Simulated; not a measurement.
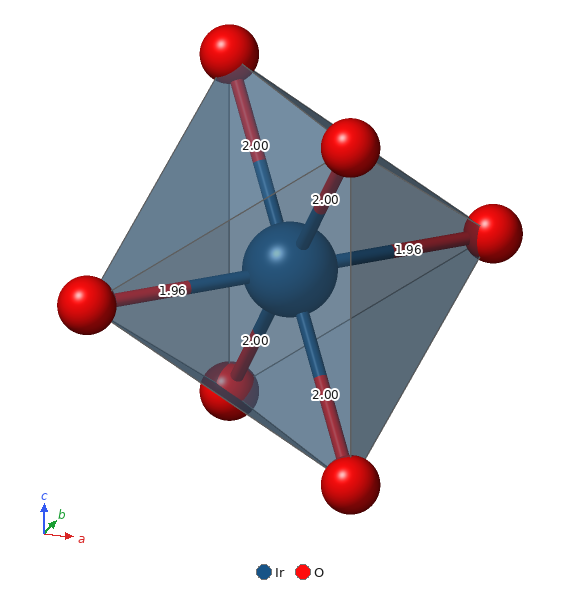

Coordination of Ir in IrO2 (P4_2/mnm); bond lengths in Å. Shape measures S are computed against regular polyhedra or, for capped shapes, the nearer of the equal-edge and equal-bond forms. Geometry: the structure of a calculation's input, shown in its standard cell.

**What geometry does the central atom have?**

IrO6: a clearly distorted octahedron (coordination number 6, S = 1.06; next best trigonal prism, S = 15.9).

**Does the central atom sit at the centroid of its ligands?**

Yes, to within 0.01 Å; the site symmetry is mmm.

The run behind this (6 atoms in its input) took 15 s of wall time on 2 threads (processor not recorded). The program was a development build.
